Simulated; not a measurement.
La2O3

The calculation's input:

```
crystal:
  lattice:
    - [6.3702727145, 0.0, 0.0]
    - [-3.1851363572, 5.5168179998, 0.0]
    - [0.0, 0.0, 3.2898942108]
  atoms:
    - { symbol: La, position: [0.6666666667, 0.3333333333, 0.498103] }
    - { symbol: La, position: [0.3333333333, 0.6666666667, 0.501897] }
    - { symbol: O, position: [0.504607, 0.0, 0.0] }
    - { symbol: O, position: [0.0, 0.504607, 0.0] }
    - { symbol: O, position: [0.495393, 0.495393, 0.0] }
hamiltonian:
  xc: pbesol
  pseudopotentials: { kind: paw }
kpoints:
  mp_grid: { grid: [5, 5, 8] }
scf:
  occupations: { method: fermi_dirac, width: 0.05 }
output:
  forces: true
  stress: true
  eigenvalues: true
  write_density: true
  write_potential: true
  elf: true
  volumetric_format: npy
relax:
  f_tol: 0.01
  max_steps: 40
  cell: { stress_tol: 0.05 }
```

Run with:

```sh
dft run input.yaml --threads 2 --pin off --max-ram 5632MiB --backend cpu --events-out ev --progress --plain --runs-dir out
```

Below, planes, directions and counts refer to the conventional cell (a = 6.30 Å, b = 6.30 Å, c = 3.25 Å, α = 90.00°, β = 90.00°, γ = 120.00°).

The fields are those of the relaxed geometry.

Space group P6/mmm (the run itself found P321); a cell that goes back to a database of computed crystals (as listed there, or changed since), not necessarily the ambient phase.

Level of theory: Kohn-Sham DFT of a periodic cell, PBEsol, built-in PAW.

### Predict the valence pseudo-density and electron localisation function between the atoms.

La–O (2.44 Å): ρ at the midpoint is about 0.44 e/Å³; the ELF is about 0.25 at the midpoint: an ionic contact with no shared pair.

### Does the calculation make it a metal, or give it a gap?

It is gapped, with a Kohn–Sham gap of 1.4 eV on the k-point mesh (the band edges may lie off the mesh, which would make the gap smaller).

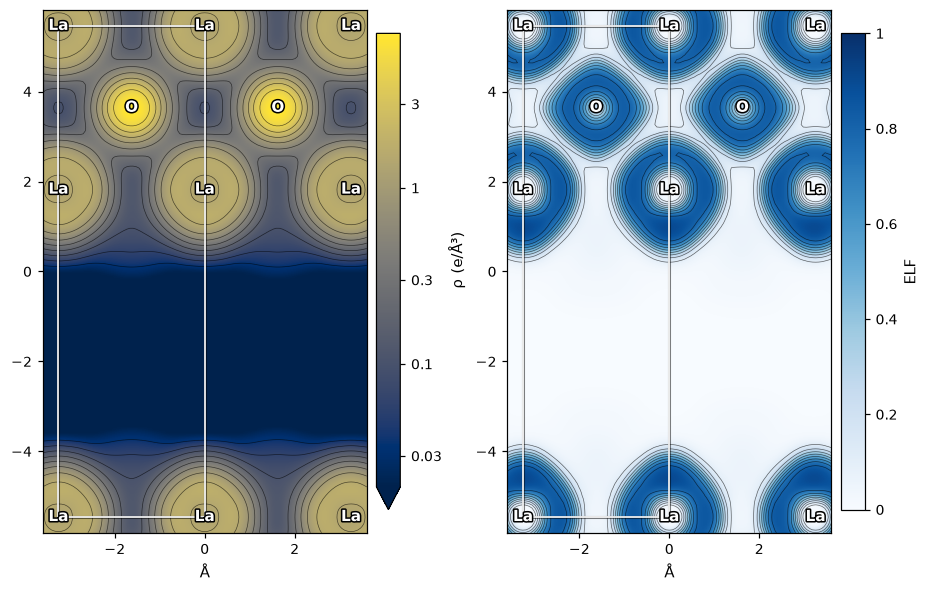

Computed valence pseudo-density and electron localisation function on the (110) plane of the conventional cell, in this order. 
